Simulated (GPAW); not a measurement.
System: zincblende ZnS, space group F-43m (No. 216), 2 atoms in the primitive cell. Cell and atoms are relaxed at each pressure; at 0 GPa, cubic a = 5.355 Å. Computed with GPAW: PBEsol, PAW data sets generated in the run's folder for this functional, no spin polarisation, no spin-orbit coupling, 9×9×9 k mesh, 600 eV cutoff, Fermi-Dirac smearing of 0.05 eV.

At 0 GPa the lowest conduction level lies 2.08 eV (Γ) above the valence top at Γ.

Q: How does this level move from 0 GPa to 10 GPa?

A: Γ rises by 0.44 eV. A straight line through the points has a slope of +44 at Γ (meV per GPa).

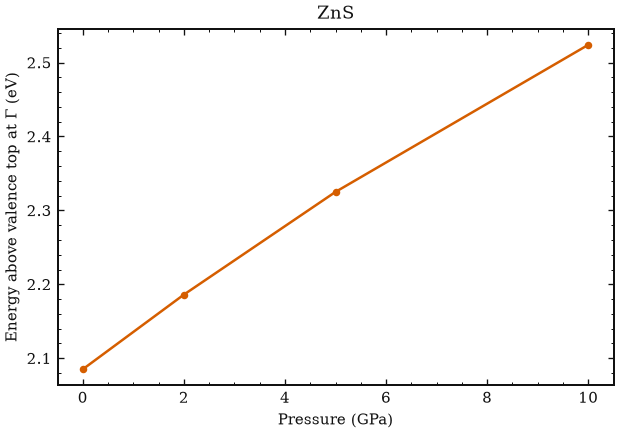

Lowest conduction level at Γ, counted from the valence-band top at Γ.

| pressure | Γ (eV) | volume (Å³/atom) |
| --- | --- | --- |
| 0 GPa | 2.08 | 19.19 |
| 2 GPa | 2.19 | 18.76 |
| 5 GPa | 2.33 | 18.17 |
| 10 GPa | 2.52 | 17.39 |

Later steps reuse the first step's grids. LDA, GGA and most meta-GGA functionals understate gaps.

Timing: 4 timed runs behind this (PBEsol cell relaxation; inputs of 2 atoms) took 48 to 68 s of wall time each, on one thread of Arm Neoverse V2. The hosts were shared with other jobs.
